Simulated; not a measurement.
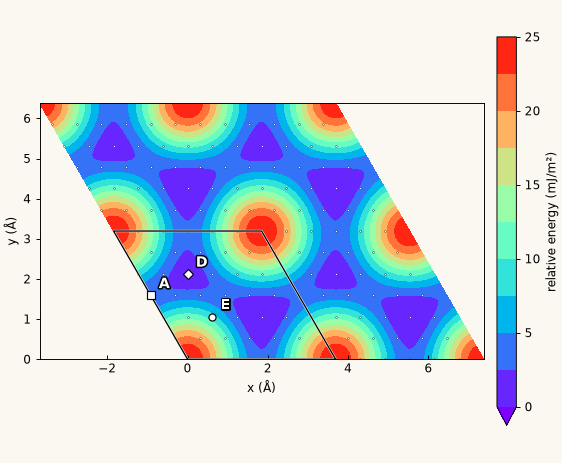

A bilayer of two YCl sheets (8 atoms in the cell). 
- The upper layer of a bilayer is slid over the lower one; relaxed at each slide: nothing; the origin of the map has Cl5 above Cl4; the distance between the facing planes is held at 3.56 Å.
- Places are given modulo a cell vector. The map is drawn in real space over the plane of the slide.
- The grid has 6 × 6 points; 10 points were computed and 26 follow by symmetry.
- All energies are given in mJ/m² relative to the lowest grid point.
- At a held distance the lowest stacking need not be the one that binds best once the distance relaxes.
- Level of theory: DFT PBE+D3(BJ), scalar-relativistic, plane waves, PAW. Settings: cutoff 420 eV, k-mesh 9×9×1, gaussian smearing 0.1 eV, no spin polarisation.

Drawn: filled contours, dots at the grid points, the outline of one cell of the 2 × 2 shown, lettered points. Between grid points the surface is interpolated.

### Is A the lowest point of the computed grid?

No. A lies 3.0 mJ/m² above the lowest grid point, which is at (4/6, 2/6) of the cell vectors.

### What kind of point is each of A, D, E: minimum, saddle, maximum or slope?

A: saddle point; D: minimum; E: on a slope. (In these two coordinates alone; a stationary point may lie a little off the grid point.)

### Rank the lettered points by energy, lowest first.

D (1.2 mJ/m²), A (3.0 mJ/m²), E (8.3 mJ/m²).

Timing: the run behind this (8 atoms in its input) needed 7 min of wall time on one thread of Arm Neoverse V1. Launch command: `dft run input.yaml --threads 1 --pin off --max-ram 3072MiB --backend cpu --events-out ev --progress --plain --runs-dir out`. The host was shared, and the program was a development build.
